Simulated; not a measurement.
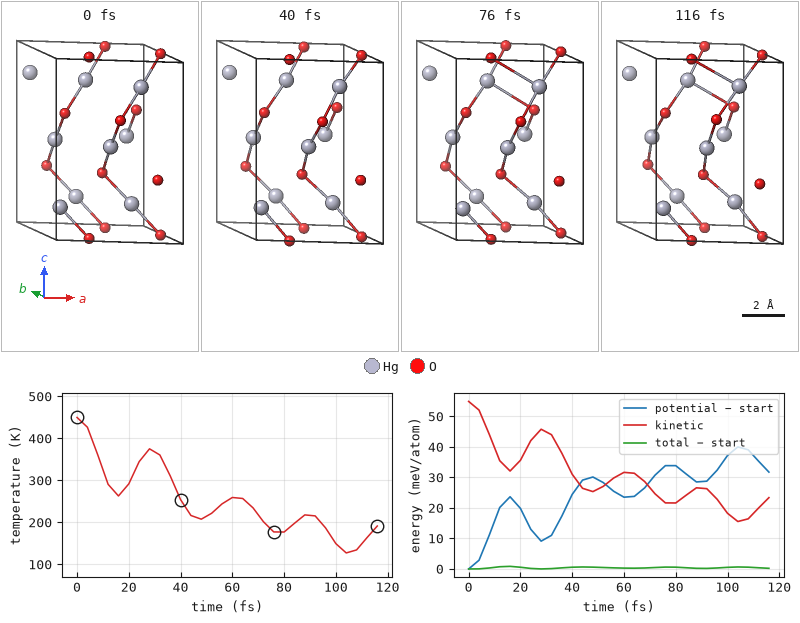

First-principles dynamics of an 18-atom cell of HgO (set up in P3_121), 116 fs long. Frames and the history of the run. A ball-and-stick model of the simulation cell, seen slightly off an axis. Bonds to atoms that aren't drawn are left out.

Theory: DFT PBE+D3(BJ), scalar-relativistic, plane waves, PAW. Run with plane-wave cutoff 420 eV; k-point mesh 2 × 2 × 2; Fermi-Dirac smearing 0.0388 eV; volume 1.01 times that of the reference cell; constant energy (NVE); velocities drawn for 450 K; time step 4 fs.

> Describe the run.

Root-mean-square distances from the starting positions over the second half, with the common drift of all atoms taken out: Hg 0.16 Å, O 0.13 Å. The run lasts only 116 fs, too short to tell vibration from diffusion. Over the second half the temperature averages 193 K (spread ±39 K). The potential energy still changes at the end, so equilibrium isn't shown. The potential energy in the second half lies on average 31.8 meV per atom above the first frame. The mean pressure there is 0.2 GPa. The total energy stays between 0 and 0.85 meV per atom of its start. A straight-line fit has a slope that amounts to +0.1 meV per atom over 116 fs (0.3 % of the mean kinetic energy), and the ripple about it is 2.2 % of the kinetic energy's fluctuation. With a drift under 2 % and a ripple under 7 %, the integration is accurate. The time step of 4 fs is long for the fastest vibrations here (lightest element oxygen).

The run took 4 min on 4 threads of Arm Neoverse N1, with other jobs on the host, peak memory 1.1 GiB.
